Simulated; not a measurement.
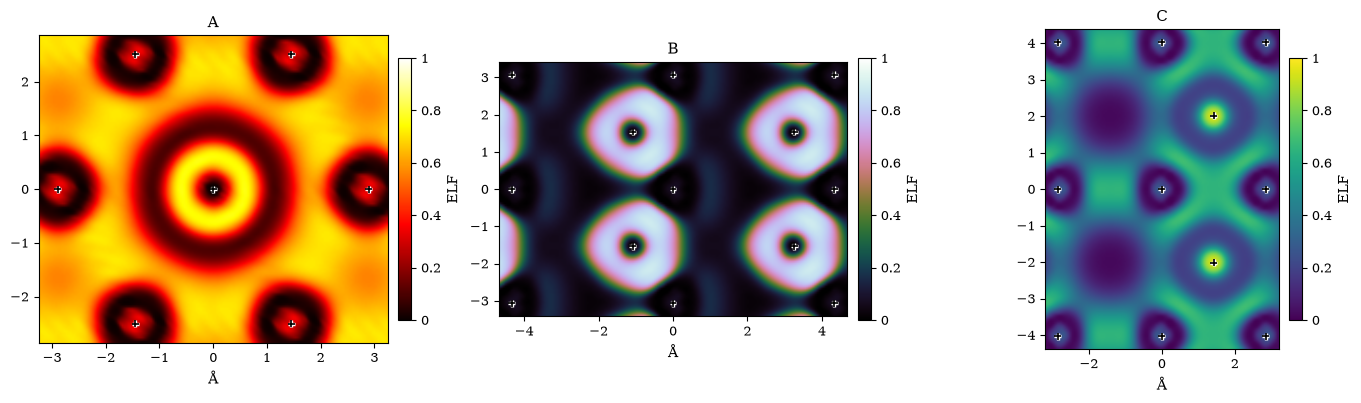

The ELF of 3 systems, each on a plane through atoms (crosses mark nuclei in the plane).

These are results of DFT PBE, scalar-relativistic, plane waves, PAW, not measurements.

System 1: AlN, the (011) plane of the conventional cell. Space group F-43m; a structure from a database of computed crystals, not necessarily the ambient phase; changed on purpose from its base cell (equal strain along all axes, cell held, atoms relaxed: -1.5 %); computed pressure about 10 GPa in this cell.

```yaml
crystal:
  lattice:
    - [4.33713, 0.00000, 0.00000]
    - [0.00000, 4.33713, 0.00000]
    - [0.00000, 0.00000, 4.33713]
  atoms:
    - { symbol: Al, position: [0.00000, 0.00000, 0.00000] }
    - { symbol: Al, position: [0.50000, 0.50000, 0.00000] }
    - { symbol: Al, position: [0.50000, 0.00000, 0.50000] }
    - { symbol: Al, position: [0.00000, 0.50000, 0.50000] }
    - { symbol: N, position: [0.25000, 0.25000, 0.25000] }
    - { symbol: N, position: [0.75000, 0.75000, 0.25000] }
    - { symbol: N, position: [0.75000, 0.25000, 0.75000] }
    - { symbol: N, position: [0.25000, 0.75000, 0.75000] }
```

System 2: ScAl₃, the (001) plane of the conventional cell. Space group R-3m; a cell that goes back to a database of computed crystals (as listed there, or changed since), not necessarily the ambient phase.

System 3: Al₂Cu, the (101) plane of the conventional cell. Space group Fm-3m; a cell that goes back to a database of computed crystals (as listed there, or changed since), not necessarily the ambient phase; computed pressure about 5 GPa in this cell; computed without spin polarisation.

```xyz
12
Lattice="4.0271 4.0271 0.0000 -4.0271 4.0271 0.0000 0.0000 0.0000 5.6951" Properties=species:S:1:pos:R:3 pbc="T T T"
Al    0.0000    2.0135    1.4238
Al   -2.0135    4.0271    4.2714
Al    0.0000    6.0406    1.4238
Al    2.0135    4.0271    4.2714
Al   -2.0135    4.0271    1.4238
Al    0.0000    2.0135    4.2714
Al    2.0135    4.0271    1.4238
Al    0.0000    6.0406    4.2714
Cu   -2.0135    2.0135    0.0000
Cu    0.0000    0.0000    2.8476
Cu    2.0135    2.0135    0.0000
Cu    0.0000    4.0271    2.8476
```

Which map belongs to which system?

Answer. Panel A is system 2, ScAl₃: the plane holds Sc and Al. Al–Al (2.90 Å): the ELF peaks at about 0.70 between the atoms. Panel B is system 1, AlN: the plane holds Al and N. Al–N (1.88 Å): the ELF peaks at about 0.90 in the valence shell of N, 0.8 Å from its nucleus, and is about 0.85 at the midpoint. Panel C is system 3, Al₂Cu: the plane holds Al and Cu. Al–Cu (2.47 Å): the ELF peaks at about 0.70 between the atoms.

Wall time of the runs: PBE single point (4 atoms), 2.5 s on one thread; PBE cell relaxation (2 runs, 3 to 12 atoms), 26 to 31 s each on 1 to 2 threads. They ran on various AMD EPYC and Intel Xeon processors. Launch command of the longest: `dft run input.yaml --threads 2 --pin off --max-ram 5120MiB --backend cpu --events-out ev --progress --plain --runs-dir out`. Each time covers all that its run computed. The hosts were shared with other jobs. The program was a development build.
